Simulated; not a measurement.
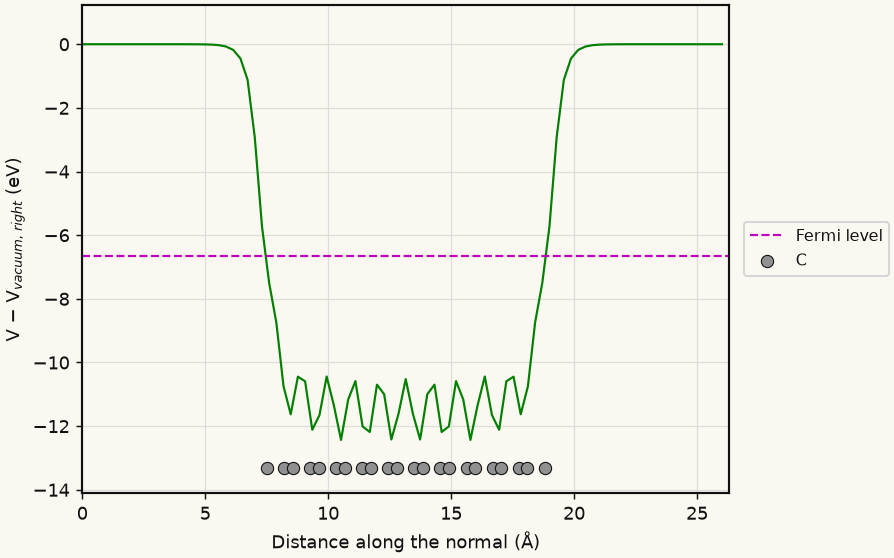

Write a caption with the findings.

Plane-averaged electrostatic potential energy of an electron across the slab; circles at the bottom mark the heights of the atoms. System: a (021) slab cut from C (R-3m), unrelaxed, 22 atoms in the cell. DFT PBEsol, scalar-relativistic, plane waves, PAW, no spin polarisation, 14×5×1 k mesh, 420 eV cutoff.

The work function is 6.65 eV, the same on both faces. The two vacuum levels agree, so the slab has no net dipole along its normal. The outermost atoms are 11.3 Å apart, which leaves 15.0 Å of vacuum in a cell 26.3 Å high.

The atoms aren't at rest in this cell (largest force 3.0 eV/Å), so the relaxed material can differ.

The PBEsol single point behind this (22 atoms in its input) took 1.9 min of wall time on 2 threads of Arm Neoverse V2, with a peak memory of 1.2 GiB. The host was shared with other jobs. The program was a development build.
